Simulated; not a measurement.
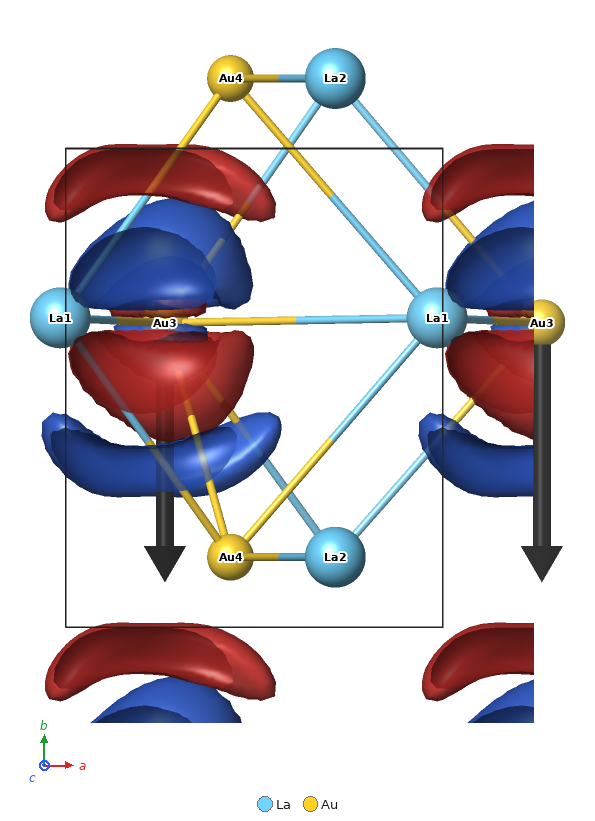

The picture shows: LaAu. Au3 was moved by 0.05 Å along [0 −1 0] in the axes of the cell drawn (arrow, not to scale). Change of the density less the rigid motion of the neutral atom's own density: blue surfaces at +0.003 and red ones at −0.003 e/Å³, in the cell of the calculation (origin moved) seen along the c axis.

Space group Cmcm. The cell comes from a database of computed structures, not from a measurement.

These are results of DFT PBE, scalar-relativistic, plane waves, PAW, not measurements.

In a PAW calculation such maps are meaningful between the atoms, not at the nuclei.

> Describe the electronic response.

About 0.05 e is rearranged in the cell. Outside the cores the largest gain lies at the edge of the masked core of Au, and the largest loss lies there too, on other sides.

> What restoring force does the calculation give for this move?

The force on it changes by 0.19 eV/Å along the move, against it: a stiffness of about 3.8 eV/Å² for this sublattice shift.

Of two timed runs behind this (inputs of 4 atoms), the shorter took 2 min of wall time and the longer 3.6 min, on one thread of Arm Neoverse N1. Launch command: `dft run input.yaml --threads 1 --pin off --max-ram 2560MiB --backend cpu --events-out ev --progress --plain --runs-dir out`. The hosts were shared, and the program was a development build.
